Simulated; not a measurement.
Here is a crystal structure:

```
CELL_PARAMETERS angstrom
4.04920 0.00000 0.00000
-2.02460 3.50671 0.00000
0.00000 0.00000 6.67298
ATOMIC_POSITIONS crystal
Ga 0.33333 0.66667 0.99991
Ga 0.66667 0.33333 0.49991
As 0.33333 0.66667 0.37409
As 0.66667 0.33333 0.87409
```

What does this file describe?

The formula is GaAs. Space group P6_3mc (No. 186), lattice primitive hexagonal. Type of structure: wurtzite. The cell holds 4 atoms (2 Ga, 2 As), Z = 2. The polyhedra are GaAs4 tetrahedra; they share corners. Ga bonds to four As in a tetrahedral arrangement at 2.48 to 2.50 Å. Each As atom has four Ga in a tetrahedral arrangement at 2.48 to 2.50 Å around it. The bonds build a three-dimensional framework.

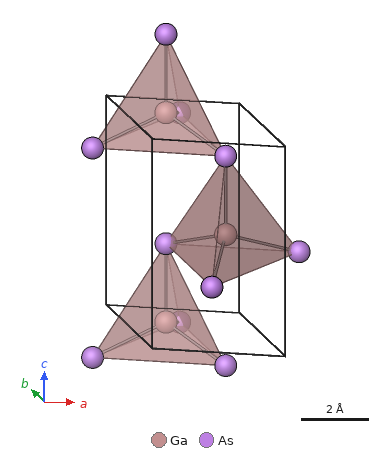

Drawn in the polyhedral manner and seen slightly off an axis. The parallelepiped is the conventional unit cell. Some neighbours outside the box are added.

The cell started as a structure listed in the Materials Project. The geometry is the end of a relaxation with DFT PBE, scalar-relativistic, plane waves, PAW.

Cost: the PBE cell relaxation behind this (4 atoms in its input) needed 82 s on one thread of Arm Neoverse V2, with a peak memory of 0.46 GiB. The command was `dft run input.yaml --threads 1 --pin off --max-ram 2560MiB --backend cpu --events-out ev --progress --plain --runs-dir out`. The host was shared, so the time is rough. The program was a development build.
